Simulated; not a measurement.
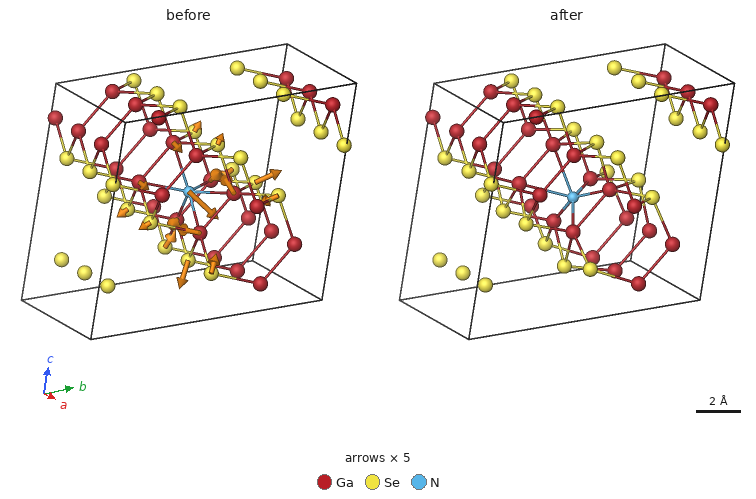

The structure of a defect cell of composition Ga24Se24N before (left) and after (right) a relaxation, at one scale. The orange arrows give the displacements, 5 times their true length.

Style: ball-and-stick. Shown: the cell of the calculation (origin shifted), slightly off an axis.

Case: N interstitial, charge +0, atoms relaxed at the host's cell.

Theory: DFT PBEsol, scalar-relativistic, plane waves, PAW. Set-up: plane-wave cutoff 420 eV; k-point mesh 2 × 2 × 2; occupations gaussian; smearing width 0.01 eV; collinear spin; atoms relaxed in a fixed cell; force threshold 0.025 eV/Å; at most 45 steps.

> What changed between the two?

The run was cut off at its time limit before it had confirmed the relaxation, so the last structure need not be the relaxed one. The energy falls by 1.396 eV per cell of the calculation in 6 geometry steps. Largest force component: 0.47 eV/Å at the start, 0.73 eV/Å at the end. The N atom moves most: 0.40 Å along [0 1 −1]. By element the largest moves are N 0.40 Å, Ga 0.34 Å, Se 0.28 Å. The cell doesn't change. Near-neighbour distances that change, for instance: Ga–N 2.480 → 2.117 Å, Ga–N 2.484 → 2.717 Å, Ga–Ga 2.432 → 2.608 Å, Ga–Se 2.460 → 2.545 Å. Bond angles that change, for instance: Ga–Se–Ga 99.2° → 80.1°, Ga–Se–Ga 99.2° → 88.1°, Ga–Se–Ga 99.2° → 109.0°.

The PBEsol relaxation behind this (49 atoms in its input) was stopped at its time limit after 29 min of wall time on 4 threads of virtual AMD Turin (Zen 5), with a peak memory of 7.4 GiB. The command was `dft run input.yaml --threads 4 --pin off --max-ram 10240MiB --backend cpu --events-out ev --progress --plain --runs-dir out`. The machine was shared with other jobs. The program was a development build.
